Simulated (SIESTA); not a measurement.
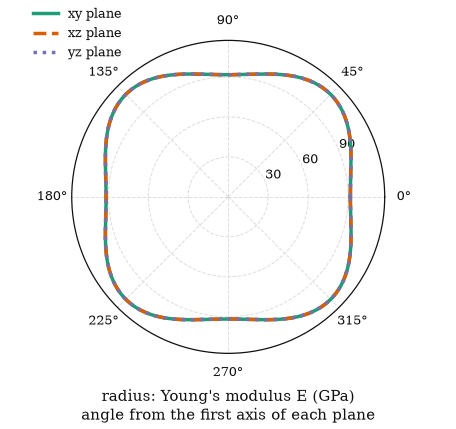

The figure shows the Young's modulus as a function of direction in the xy, xz and yz planes.

Method: DFT in numerical atomic orbitals with pseudopotentials, no spin polarisation; elastic constants in Voigt order on the axes of the given cell (SIESTA 5.4.2). Level: PBEsol.

> For which of these solids was it computed?
A. Ge, Fd-3m (No. 227), 23.2 Å³/atom
B. MoP, P-6m2 (No. 187), 14.3 Å³/atom
C. InP, F-43m (No. 216), 25.5 Å³/atom

A, Ge: E along x, y, z: 91.6, 91.6, 91.6 GPa. The others give: InP, E along x, y, z: 59.2, 59.2, 59.2 GPa; MoP, E along x, y, z: 299, 299, 413 GPa.

For Ge, limits of the calculation: mulliken charges of long orbitals.

For InP, limits of the calculation: mulliken charges of long orbitals.

For MoP, limits of the calculation: mulliken charges of long orbitals.

Cost: 3 timed runs behind this (PBEsol elastic-constant; inputs of 2 atoms) took 13 to 15 min of wall time each, on one thread of AMD EPYC 7R43 (Zen 3) or AMD EPYC 9R45 (Zen 5). The hosts were shared, so the times are rough.
